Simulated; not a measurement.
Al16BAs16 (cell charge +1, with a compensating background) (cell with a defect)

```cif
data_structure
_symmetry_space_group_name_H-M 'P 1'
_symmetry_Int_Tables_number 1
_cell_length_a 9.9210
_cell_length_b 9.9210
_cell_length_c 9.9210
_cell_angle_alpha 109.471
_cell_angle_beta 109.471
_cell_angle_gamma 109.471
_cell_volume 751.71
loop_
_atom_site_label
_atom_site_type_symbol
_atom_site_fract_x
_atom_site_fract_y
_atom_site_fract_z
_atom_site_occupancy
Al1 Al 0.74334 0.74688 0.50010 1
Al2 Al 0.50218 0.99974 0.49344 1
Al3 Al 0.49388 0.75025 0.74808 1
Al4 Al 0.25191 0.26093 0.51267 1
Al5 Al 0.24517 0.99979 0.74857 1
Al6 Al 0.25921 0.75669 0.00745 1
Al7 Al 0.99618 0.50251 0.50257 1
Al8 Al 0.99630 0.25252 0.75303 1
Al9 Al 0.98986 0.99857 0.98907 1
Al10 Al 0.99123 0.74254 0.25031 1
Al11 Al 0.74730 0.50165 0.75238 1
Al12 Al 0.74410 0.25043 0.99843 1
Al13 Al 0.77513 0.99973 0.25051 1
Al14 Al 0.49385 0.49738 0.00115 1
Al15 Al 0.50184 0.24230 0.25050 1
Al16 Al 0.24390 0.49756 0.25052 1
As1 As 0.99538 0.99973 0.74367 1
As2 As 0.74578 0.25126 0.75038 1
As3 As 0.74441 0.00027 0.99378 1
As4 As 0.50277 0.50710 0.75787 1
As5 As 0.49406 0.24794 0.99905 1
As6 As 0.51657 0.99962 0.25047 1
As7 As 0.24591 0.75144 0.75055 1
As8 As 0.24586 0.49971 0.00251 1
As9 As 0.24798 0.24139 0.25066 1
As10 As 0.24953 0.00054 0.49369 1
As11 As 0.00633 0.75698 0.00710 1
As12 As 0.99521 0.49530 0.25051 1
As13 As 0.00121 0.25700 0.50734 1
As14 As 0.74408 0.74302 0.25061 1
As15 As 0.74550 0.49937 0.50188 1
As16 As 0.49383 0.74776 0.49850 1
B1 B 0.05229 0.00467 0.25134 1
```

All numbers below come from an electronic-structure code, DFT PBE, scalar-relativistic, plane waves, PAW.

What will maps of the valence pseudo-density and electron localisation function show?

Answer. Al–As (2.47 Å): ρ is about 0.47 e/Å³ halfway; the ELF peaks at about 0.90 between the atoms: localised, covalent bonding.
Al–As (2.56 Å): the density is about 0.4 e/Å³ at the midpoint; the ELF peaks at about 0.90 between the atoms: a shared electron pair.

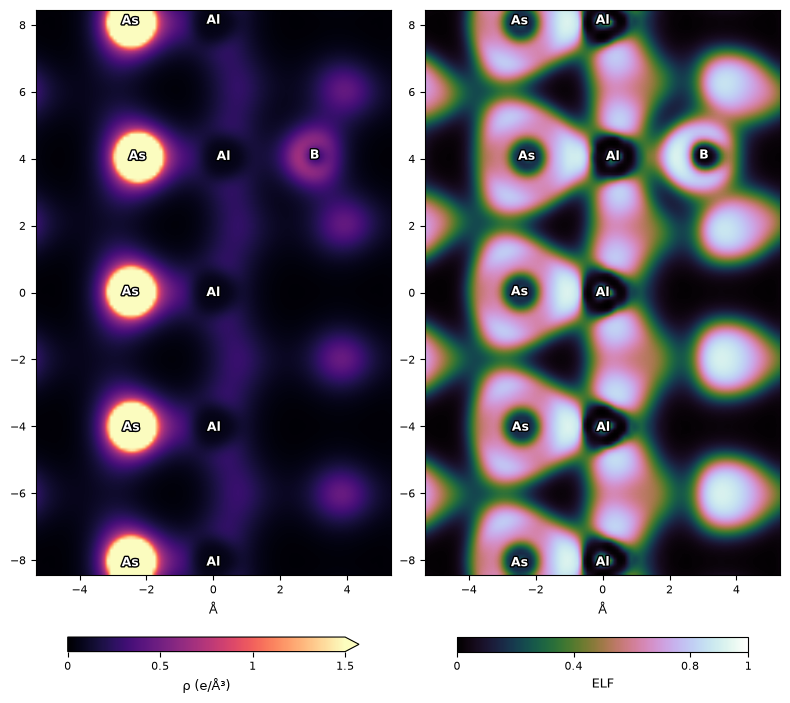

Computed valence pseudo-density and electron localisation function on the (011) plane of the calculation cell, in this order. 

The density is the valence pseudo-density of a PAW calculation; it isn't the true density close to the nuclei.

Run time: the PBE relaxation behind this (33 atoms in its input) took 5.2 min (wall time) on 4 threads of Arm Neoverse V1, with a peak memory of 2.6 GiB. Launch command: `dft run input.yaml --threads 4 --pin off --max-ram 10240MiB --backend cpu --events-out ev --progress --plain --runs-dir out`. The host was shared, and the program was a development build.
